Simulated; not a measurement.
Consider K2TaCl6.

Space group Fm-3m. It comes out metallic: the primitive cell's electron count is odd and spin wasn't tried, so the real compound may order its spins or charges. Spin-orbit coupling, left out here, splits and shifts the levels of such heavy elements, by tenths of an eV up to several eV.

```
K Ta Cl
1.0
     9.99350    0.00000    0.00000
     0.00000    9.99350    0.00000
     0.00000    0.00000    9.99350
K Ta Cl
8 4 24
Cartesian
  7.4951 2.4984 2.4984
  2.4984 7.4951 2.4984
  2.4984 2.4984 7.4951
  7.4951 7.4951 7.4951
  2.4984 2.4984 2.4984
  7.4951 7.4951 2.4984
  7.4951 2.4984 7.4951
  2.4984 7.4951 7.4951
  0.0000 0.0000 0.0000
  4.9967 4.9967 0.0000
  4.9967 0.0000 4.9967
  0.0000 4.9967 4.9967
  4.9967 2.5993 0.0000
  0.0000 7.5961 0.0000
  0.0000 2.5993 4.9967
  4.9967 7.5961 4.9967
  2.3974 0.0000 0.0000
  7.3942 4.9967 0.0000
  7.3942 0.0000 4.9967
  2.3974 4.9967 4.9967
  0.0000 2.3974 0.0000
  4.9967 7.3942 0.0000
  4.9967 2.3974 4.9967
  0.0000 7.3942 4.9967
  7.5961 0.0000 0.0000
  2.5993 4.9967 0.0000
  2.5993 0.0000 4.9967
  7.5961 4.9967 4.9967
  4.9967 0.0000 2.5993
  0.0000 4.9967 2.5993
  0.0000 0.0000 7.5961
  4.9967 4.9967 7.5961
  0.0000 0.0000 2.3974
  4.9967 4.9967 2.3974
  4.9967 0.0000 7.3942
  0.0000 4.9967 7.3942
```

The calculation used DFT PBE, scalar-relativistic, plane waves, PAW.

What makes up the frontier states of this crystal?

Answer. The calculation finds no gap at the Fermi level (semilocal functionals can close small gaps).
The states at the Fermi level: Ta 5d (75 %) and Cl 3p (20 %) by Löwdin projection on a minimal orbital set; in space Cl about 50 %, Ta about 45 % and K little. The two measures disagree here: the projection uses a minimal set of atomic orbitals, while the spatial cells share out diffuse density by volume.

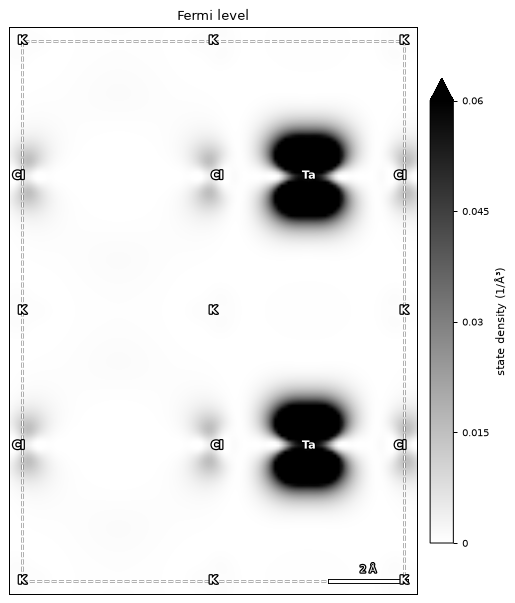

Computed densities of these states (window −0.25 to +0.25 eV about the Fermi level) on the (011) plane of the conventional cell.

In a PAW calculation such maps are meaningful between the atoms, not at the nuclei.

Cost of the run: 5.5 s on 2 threads of Arm Neoverse V1 (shared host), peak memory 0.56 GiB.
